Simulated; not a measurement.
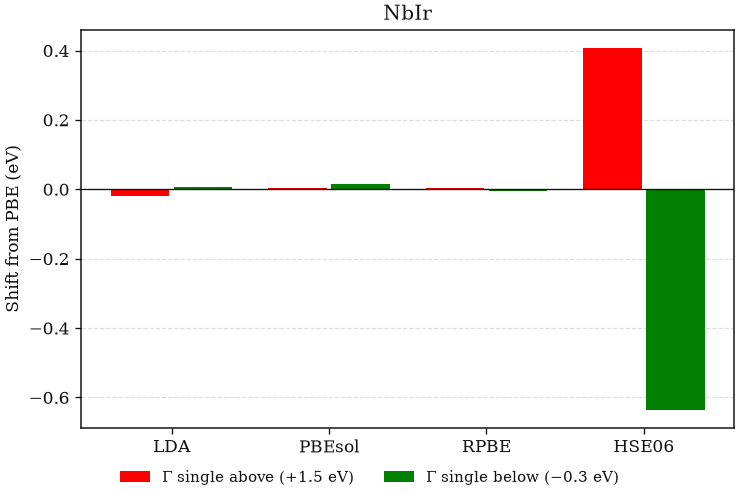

Levels near the Fermi level of NbIr, space group P4/mmm, 2 atoms in the cell (a = 2.850 Å, c = 3.861 Å (tetragonal axes)), a metal, by five methods on one cell, as shifts from PBE. Each level is counted from the Fermi level of its run and named by k point, degeneracy (spin aside) and side; the legend gives its PBE energy. The cell is at 6 GPa in PBE.

Which method departs most from PBE, and how?

HSE06: it moves Γ single above by +0.41 eV and Γ single below by −0.64 eV. At these levels the other methods stay within 0.02 eV of PBE.

| method | Γ single above (eV) | Γ single below (eV) |
| --- | --- | --- |
| LDA | 1.51 | −0.26 |
| PBE | 1.53 | −0.27 |
| PBEsol | 1.54 | −0.25 |
| RPBE | 1.54 | −0.27 |
| HSE06 | 1.94 | −0.90 |

Settings. LDA: built-in PAW, 9×9×7 k mesh, 420 eV cutoff, Fermi-Dirac smearing of 0.05 eV. PBE: built-in PAW, 9×9×7 k mesh, 420 eV cutoff, Fermi-Dirac smearing of 0.05 eV. PBEsol: built-in PAW, 9×9×7 k mesh, 420 eV cutoff, Fermi-Dirac smearing of 0.05 eV. RPBE: built-in PAW, 9×9×7 k mesh, 420 eV cutoff, Fermi-Dirac smearing of 0.05 eV. HSE06: built-in PAW, 6×6×4 k mesh, 420 eV cutoff, Fermi-Dirac smearing of 0.05 eV. No run carries moments or holds spin-orbit coupling.

Spin-orbit coupling is left out, which matters for Ir. LDA, PBEsol, RPBE and HSE06: the PAW data sets were made with another functional. HSE06: the k mesh is coarse, so the values aren't converged, least of all with exact exchange. The meshes or smearings differ, which moves the Fermi levels by some hundredths of an eV or more.

Wall-clock times with 2 atoms in the input: LDA single point, 1.1 s on 2 threads; PBEsol single point, 1.4 s on 2 threads; RPBE band structure, 2.2 s on 2 threads; PBE single point, 2.7 s on one thread; HSE06 single point, 13 s on one NVIDIA H100 GPU, with 2 threads. They ran on 1 to 2 threads of various AMD EPYC, Arm Neoverse and Intel Xeon processors, plus one NVIDIA H100 GPU for one of the runs. This isn't a like-for-like benchmark. The hosts were shared, and the program was a development build.
